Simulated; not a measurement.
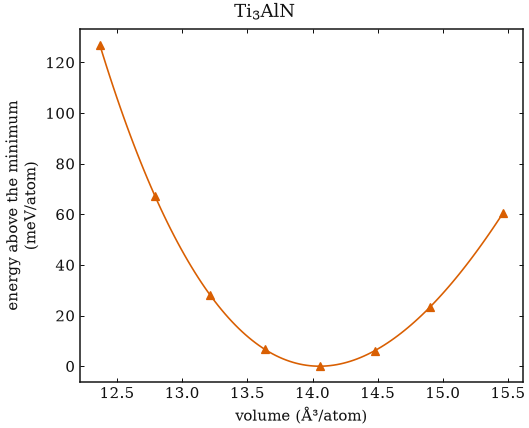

The picture above shows the energy above the minimum against volume for Ti₃AlN, space group Pm-3m (No. 221).

The given structure:
```cif
data_structure
_symmetry_space_group_name_H-M 'P 1'
_symmetry_Int_Tables_number 1
_cell_length_a 4.1267
_cell_length_b 4.1267
_cell_length_c 4.1267
_cell_angle_alpha 90.000
_cell_angle_beta 90.000
_cell_angle_gamma 90.000
_cell_volume 70.27
loop_
_atom_site_label
_atom_site_type_symbol
_atom_site_fract_x
_atom_site_fract_y
_atom_site_fract_z
_atom_site_occupancy
Ti1 Ti 0.50000 0.00000 0.50000 1
Ti2 Ti 0.50000 0.50000 0.00000 1
Ti3 Ti 0.00000 0.50000 0.50000 1
Al1 Al 0.00000 0.00000 0.00000 1
N1 N 0.50000 0.50000 0.50000 1
```

Calculation: third-order Birch-Murnaghan fit to density functional energies at scaled volumes of the given relaxed cell, shape and atoms relaxed at each volume (as far as symmetry leaves them free); energies count from the fitted minimum; plane waves with PAW datasets, Γ-centred k mesh. Level: PBE, no spin polarisation.

wave cutoff 420 eV; k mesh 10×10×10; occupations Gaussian; smearing width 0.1 eV.

From this curve and the settings, what does the calculation give for the pressure at the same points?

The pressure falls from 26.90 GPa at volume 12.368 Å³/atom to −12.63 GPa at 15.460 Å³/atom, and changes sign near 14.06 Å³/atom.

| volume (Å³/atom) | pressure (GPa) |
| --- | --- |
| 12.368 | 26.90 |
| 12.790 | 18.54 |
| 13.212 | 11.38 |
| 13.633 | 5.26 |
| 14.055 | 0.01 |
| 14.477 | −4.49 |
| 14.898 | −8.34 |
| 15.460 | −12.63 |

Wall times with 5 atoms in the input, where recorded: PBE single point (7 runs), 5.6 to 10 s each; PBE cell relaxation, 34 s. They ran on one thread of Intel Xeon Platinum 8259CL (Skylake/Cascade Lake). Launch command: `dft run input.yaml --threads 1 --pin off --max-ram 2560MiB --backend cpu --events-out ev --progress --plain --runs-dir out`. This isn't a like-for-like benchmark. The hosts were shared with other jobs. The program was a development build.
